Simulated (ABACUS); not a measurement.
**CdO: band-structure run (part 1 of 2)**

System: CdO (Fm-3m, 2 atoms in the cell).
Method: Kohn-Sham DFT of a periodic cell, HCTH407, unnamed-code NC PBE, no spin polarisation (ABACUS 3.10.1).

The structure derives from an entry of the Crystallography Open Database.

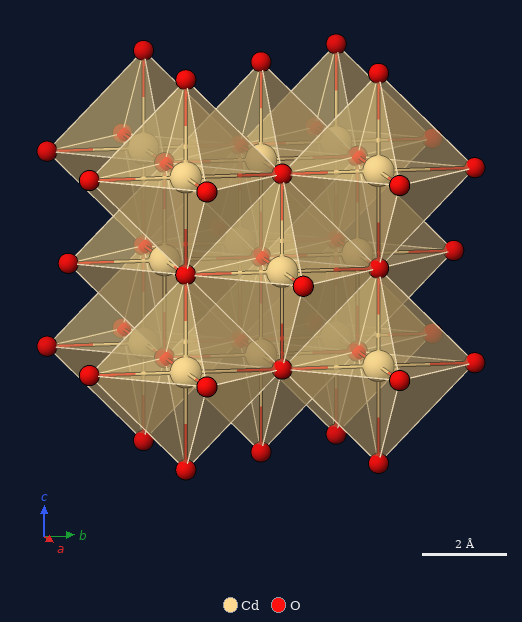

*The structure (polyhedral view of the cell 4 times as large as that of the calculation, set on its symmetry axes, seen slightly off an axis; polyhedra are completed across the faces of the cell).*

The input:
```python
"""ABACUS run from a structure file: ASE reads it, the script writes STRU, KPT and INPUT."""
import re
import subprocess
from ase.io import read
from ase.units import Bohr

atoms = read("CdO.cif")
atoms = atoms[(-atoms.numbers).argsort(kind="stable")]  # ABACUS lists atoms element by element
pseudo = {'Cd': 'Cd.upf', 'O': 'O.upf'}
orbital = {}
magmoms = None
kmesh = [8, 8, 8]
params = {
    'suffix': 'CdO',
    'calculation': 'scf',
    'basis_type': 'pw',
    'pseudo_dir': './',
    'symmetry': 1,
    'dft_functional': 'GGA_XC_HCTH_407',
    'ecutwfc': 92,
    'pseudo_rcut': 10,
    'nspin': 1,
    'nbands': 23,
    'ks_solver': 'dav',
    'smearing_method': 'fd',
    'smearing_sigma': 0.00367493,
    'scf_thr': 1e-08,
    'scf_nmax': 100,
    'mixing_type': 'broyden',
    'mixing_beta': 0.7,
    'cal_force': 1,
    'cal_stress': 1,
    'out_chg': 1,
    'kpar': 4,
}

symbols = atoms.get_chemical_symbols()
elements = list(dict.fromkeys(symbols))
lines = ["ATOMIC_SPECIES"] + [f"{e} {atoms.get_masses()[symbols.index(e)]:.4f} {pseudo[e]}" for e in elements]
if orbital:
    lines += ["", "NUMERICAL_ORBITAL"] + [orbital[e] for e in elements]
lines += ["", "LATTICE_CONSTANT", f"{1 / Bohr:.10f}", "", "LATTICE_VECTORS"]
lines += [" ".join(f"{x:.10f}" for x in v) for v in atoms.cell]
lines += ["", "ATOMIC_POSITIONS", "Direct"]
for e in elements:
    lines += ["", e, "0.0", str(symbols.count(e))]
    for i, p in enumerate(atoms.get_scaled_positions(wrap=False)):
        if symbols[i] == e:
            mag = "" if magmoms is None else " mag " + " ".join(str(x) for x in (magmoms[i] if isinstance(magmoms[i], list) else [magmoms[i]]))
            lines.append(" ".join(f"{x:.10f}" for x in p) + " 1 1 1" + mag)
open("STRU", "w").write("\n".join(lines) + "\n")
open("KPT", "w").write("K_POINTS\n0\nGamma\n%d %d %d 0 0 0\n" % tuple(kmesh))
open("INPUT", "w").write("INPUT_PARAMETERS\n" + "".join(f"{k:<20s}{v}\n" for k, v in params.items()))

done = subprocess.run(['mpirun', '-np', '4', 'abacus'])
if done.returncode:
    raise SystemExit(done.returncode)
log = open("OUT.CdO/running_scf.log").read()
print("final energy (eV):", re.findall(r"FINAL_ETOT_IS (\S+)", log))
```

File CdO.cif:
```
data_CdO
_cell_length_a 3.32269476
_cell_length_b 3.32269476
_cell_length_c 3.32269476
_cell_angle_alpha 60.00000000
_cell_angle_beta 60.00000000
_cell_angle_gamma 60.00000000
_space_group_name_H-M_alt 'P1'
_space_group_name_Hall 'P 1'
_space_group_IT_number 1
loop_
_space_group_symop_operation_xyz
'x,y,z'
loop_
_atom_site_label
_atom_site_type_symbol
_atom_site_symmetry_multiplicity
_atom_site_Wyckoff_symbol
_atom_site_fract_x
_atom_site_fract_y
_atom_site_fract_z
_atom_site_occupancy
Cd1 Cd 1 a 0.0000000000 0.0000000000 0.0000000000 1
O1 O 1 a 0.5000000000 0.5000000000 0.5000000000 1
```

File INPUT:
```
INPUT_PARAMETERS
suffix              CdO
calculation         scf
basis_type          pw
pseudo_dir          ./
symmetry            1
dft_functional      GGA_XC_HCTH_407
ecutwfc             92
pseudo_rcut         10
nspin               1
nbands              23
ks_solver           dav
smearing_method     fd
smearing_sigma      0.00367493
scf_thr             1e-08
scf_nmax            100
mixing_type         broyden
mixing_beta         0.7
cal_force           1
cal_stress          1
out_chg             1
kpar                4
```

File STRU:
```
ATOMIC_SPECIES
Cd 112.4140 Cd.upf
O 15.9990 O.upf

LATTICE_CONSTANT
1.8897261258

LATTICE_VECTORS
3.3226947600 0.0000000000 0.0000000000
1.6613473800 2.8775380712 0.0000000000
1.6613473800 0.9591793571 2.7129689110

ATOMIC_POSITIONS
Direct

Cd
0.0
1
0.0000000000 0.0000000000 0.0000000000 1 1 1

O
0.0
1
0.5000000000 0.5000000000 0.5000000000 1 1 1
```

File KPT:
```
K_POINTS
0
Gamma
8 8 8 0 0 0
```

Machine: 4 threads of AMD EPYC (Zen 5), 16 GiB of memory available, shared host.

Run as:
```bash
OMP_NUM_THREADS=1 python run_abacus.py > log
```

What the program printed:
```
ABACUS v3.10.1

               Atomic-orbital Based Ab-initio Computation at UStc

 ------------------------------------------------------------------------------------

 READING GENERAL INFORMATION
                           global_out_dir = OUT.CdO/
                           global_in_card = INPUT
                               pseudo_dir = ./
                              orbital_dir =
                                    DSIZE = 4
                                    GSIZE = 1

 READING UNITCELL INFORMATION
                                    ntype = 2
                  lattice constant (Bohr) = 1.88973
              lattice constant (Angstrom) = 1

 READING ATOM TYPE 1
                               atom label = Cd
                      L=0, number of zeta = 1
                      L=1, number of zeta = 1
                      L=2, number of zeta = 1
             number of atom for this type = 1

 READING ATOM TYPE 2
                               atom label = O
                      L=0, number of zeta = 1
                      L=1, number of zeta = 1
                      L=2, number of zeta = 1
             number of atom for this type = 1

                        TOTAL ATOM NUMBER = 2
DIRECT COORDINATES
    atom                   x                   y                   z     mag                  vx                  vy                  vz
taud_Cd1            0.0000000000        0.0000000000        0.0000000000  0.0000        0.0000000000        0.0000000000        0.0000000000
taud_O1            0.5000000000        0.5000000000        0.5000000000  0.0000        0.0000000000        0.0000000000        0.0000000000

                          Volume (Bohr^3) = 175.046
                             Volume (A^3) = 25.9392

 Lattice vectors: (Cartesian coordinate: in unit of a_0)
             +3.32269                  +0                  +0
             +1.66135            +2.87754                  +0
             +1.66135           +0.959179            +2.71297
 Reciprocal vectors: (Cartesian coordinate: in unit of 2 pi/a_0)
            +0.300961            -0.17376           -0.122867
                   -0           +0.347519           -0.122867
                   +0                  -0             +0.3686
 The esolver type has been set to : ksdft_pw

                PAO radial cut off (Bohr) = 10

 Read in pseudopotential file is Cd.upf
                     pseudopotential type = NC
          exchange-correlation functional = PBE
                 nonlocal core correction = 1
                        valence electrons = 20
                                     lmax = 3
                           number of zeta = 4
                     number of projectors = 7
                           L of projector = 0
                           L of projector = 0
                           L of projector = 1
                           L of projector = 1
                           L of projector = 2
                           L of projector = 2
                           L of projector = 3
 XC functional updated to : GGA_XC_HCTH_407
          exchange-correlation functional = GGA_XC_HCTH_407
                PAO radial cut off (Bohr) = 10

 Read in pseudopotential file is O.upf
                     pseudopotential type = NC
          exchange-correlation functional = PBE
                 nonlocal core correction = 1
                        valence electrons = 6
                                     lmax = 2
                           number of zeta = 2
                     number of projectors = 5
                           L of projector = 0
                           L of projector = 0
                           L of projector = 1
                           L of projector = 1
                           L of projector = 2
 XC functional updated to : GGA_XC_HCTH_407
          exchange-correlation functional = GGA_XC_HCTH_407
     initial pseudo atomic orbital number = 14

 SETUP THE ELECTRONS NUMBER
            electron number of element Cd = 20
      total electron number of element Cd = 20
             electron number of element O = 6
       total electron number of element O = 6
            AUTOSET number of electrons:  = 26
                           occupied bands = 13
                                   NBANDS = 23
                                   NLOCAL = 18

%%%%%%%%%%%%%%%%%%%%%%%%%%%%%%%%%%%%%%%%%%%%%%%%%%%%%%%%%%%%%%%%%%%%%%%%%%%%%%%%%%%%%%%%%%%%%%%%%%%%%%%%%%
 Warning: the number of valence electrons in pseudopotential > 12 for Cd: [Kr] 4d10 5s2
 Pseudopotentials with additional electrons can yield (more) accurate outcomes, but may be less efficient.
 If you're confident that your chosen pseudopotential is appropriate, you can safely ignore this warning.
%%%%%%%%%%%%%%%%%%%%%%%%%%%%%%%%%%%%%%%%%%%%%%%%%%%%%%%%%%%%%%%%%%%%%%%%%%%%%%%%%%%%%%%%%%%%%%%%%%%%%%%%%%

 SETUP THE PLANE WAVE BASIS
 energy cutoff for charge/potential (unit:Ry) = 368
            fft grid for charge/potential = [ 40, 40, 40 ]
                        fft grid division = [ 1, 1, 1 ]
        big fft grid for charge/potential = [ 40, 40, 40 ]
                                     nbxx = 64000
                                     nrxx = 64000

 SETUP PLANE WAVES FOR CHARGE/POTENTIAL
                    number of plane waves = 20827
                         number of sticks = 1003

 PARALLEL PW FOR CHARGE/POTENTIAL
     PROC   COLUMNS(POT)             PW
        1           1003          20827
 --------------- sum -------------------
        1           1003          20827
                            number of |g| = 247
                                  max |g| = 33.106
                                  min |g| = 0

----------- Double Check Mixing Parameters Begin ------------
mixing_type: broyden
mixing_beta: 0.7
mixing_gg0: 1
mixing_gg0_min: 0.1
mixing_ndim: 8
----------- Double Check Mixing Parameters End ------------

 LATTICE VECTORS: (CARTESIAN COORDINATE: IN UNIT OF A0)
             +3.32269                  +0                  +0
             +1.66135            +2.87754                  +0
             +1.66135           +0.959179            +2.71297
                       right hand lattice = 1
                                   NORM_A = 3.32269
                                   NORM_B = 3.32269
                                   NORM_C = 3.32269
                           ALPHA (DEGREE) = 60
                           BETA  (DEGREE) = 60
                           GAMMA (DEGREE) = 60

 The lattice vectors have been changed (STRU_SIMPLE.cif)

(for optimal symmetric configuration:)
                             BRAVAIS TYPE = 3
                     BRAVAIS LATTICE NAME = 03. Cubic F (face-centered)
                                    ibrav = 3
                                    IBRAV = 3
                                  BRAVAIS = FACE CENTERED CUBIC
                       LATTICE CONSTANT A = 4.699
Original cell was already a primitive cell.
                        ROTATION MATRICES = 48
              PURE POINT GROUP OPERATIONS = 48
                   SPACE GROUP OPERATIONS = 48
                              POINT GROUP = O_h
               POINT GROUP IN SPACE GROUP = O_h

 SETUP K-POINTS
                                    nspin = 1
                   Input type of k points = Monkhorst-Pack(Gamma)
                                   nkstot = 512
                       right hand lattice = 1
(for reciprocal lattice: )
                             BRAVAIS TYPE = 2
                     BRAVAIS LATTICE NAME = 02. Cubic I (body-centered)
                                    ibrav = 2
                       right hand lattice = 1
(for k-lattice: )
                             BRAVAIS TYPE = 2
                     BRAVAIS LATTICE NAME = 02. Cubic I (body-centered)
                                    ibrav = 2
                       right hand lattice = 1
                        ROTATION MATRICES = 48
                               nkstot_ibz = 29
K-POINTS REDUCTION ACCORDING TO SYMMETRY
     IBZ    DIRECT_X    DIRECT_Y    DIRECT_Z  WEIGHT  ibz2bz
       1  0.00000000  0.00000000  0.00000000  0.0020       0
       2  0.12500000  0.12500000  0.12500000  0.0156       1
       3  0.25000000  0.25000000  0.25000000  0.0156       2
       4  0.37500000  0.37500000  0.37500000  0.0156       3
       5  0.50000000  0.50000000  0.50000000  0.0078       4
       6  0.12500000  0.12500000  0.00000000  0.0117       9
       7  0.25000000  0.25000000  0.12500000  0.0469      10
       8  0.37500000  0.37500000  0.25000000  0.0469      11
       9  0.50000000  0.50000000  0.37500000  0.0469      12
      10  0.50000000  0.37500000  0.37500000  0.0469      13
      11  0.37500000  0.25000000  0.25000000  0.0469      14
      12  0.12500000  0.12500000  0.25000000  0.0234      15
      13  0.25000000  0.25000000  0.00000000  0.0117      18
      14  0.37500000  0.37500000  0.12500000  0.0469      19
      15  0.50000000  0.50000000  0.25000000  0.0469      20
      16 -0.37500000  0.37500000  0.37500000  0.0469      21
      17  0.50000000  0.25000000  0.25000000  0.0234      22
      18  0.37500000  0.37500000  0.00000000  0.0117      27
      19  0.50000000  0.50000000  0.12500000  0.0469      28
      20 -0.25000000  0.37500000  0.37500000  0.0234      29
      21  0.50000000  0.50000000  0.00000000  0.0059      36
      22  0.37500000  0.25000000  0.12500000  0.0469      83
      23  0.50000000  0.37500000  0.25000000  0.0938      84
      24  0.50000000  0.37500000 -0.37500000  0.0469      85
      25  0.50000000  0.37500000  0.12500000  0.0469      92
      26  0.50000000  0.37500000 -0.25000000  0.0938      93
      27 -0.37500000  0.37500000  0.25000000  0.0469      94
      28 -0.12500000  0.50000000  0.37500000  0.0234     101
      29  0.50000000  0.25000000 -0.25000000  0.0117     166

                               nkstot now = 29
[... K-POINTS DIRECT COORDINATES: 29 rows ...]

           k-point number in this process = 8
       minimum distributed K point number = 7
[... stars of the k points ...]

[... K-POINTS CARTESIAN COORDINATES: 8 rows ...]

[... K-POINTS DIRECT COORDINATES: 8 rows ...]

 SETUP PLANE WAVES FOR WAVE FUNCTIONS
     energy cutoff for wavefunc (unit:Ry) = 92
              fft grid for wave functions = [ 40, 40, 40 ]
                    number of plane waves = 3119
                         number of sticks = 283

 PARALLEL PW FOR WAVE FUNCTIONS
     PROC   COLUMNS(POT)             PW
        1            283           3119
 --------------- sum -------------------
        1            283           3119

 SETUP NONLOCAL PSEUDOPOTENTIALS IN PLANE WAVE BASIS
 Cd non-local projectors:
 projector 1 L=0
 projector 2 L=0
 projector 3 L=1
 projector 4 L=1
 projector 5 L=2
 projector 6 L=2
 projector 7 L=3
 O non-local projectors:
 projector 1 L=0
 projector 2 L=0
 projector 3 L=1
 projector 4 L=1
 projector 5 L=2
      TOTAL NUMBER OF NONLOCAL PROJECTORS = 38

 Init Non-Local PseudoPotential table :
 Init Non-Local-Pseudopotential done.

                                     npwx = 2646

 Make real space PAO into reciprocal space.
       max mesh points in Pseudopotential = 1001
     dq(describe PAO in reciprocal space) = 0.01
                                    max q = 1155

 number of pseudo atomic orbitals for Cd is 4
WARNING: norm of atomic wavefunction # 4 of atomic type Cd is 0.999939, renormalized

 number of pseudo atomic orbitals for O is 2

 -------------------------------------------
 SELF-CONSISTENT
 -------------------------------------------
                                 init_chg = atomic

 PW ALGORITHM --------------- ION=   1  ELEC=   1--------------------------------

 Density error is 0.642286324624
                          Error Threshold = 0.01
----------------------------------------------------------
     Energy           Rydberg                 eV
----------------------------------------------------------
 E_KohnSham     -386.2131329865      -5254.6992510479
 E_Harris       -384.8523822643      -5236.1852876686
 E_Fermi        0.8011551035         10.9002743892
```
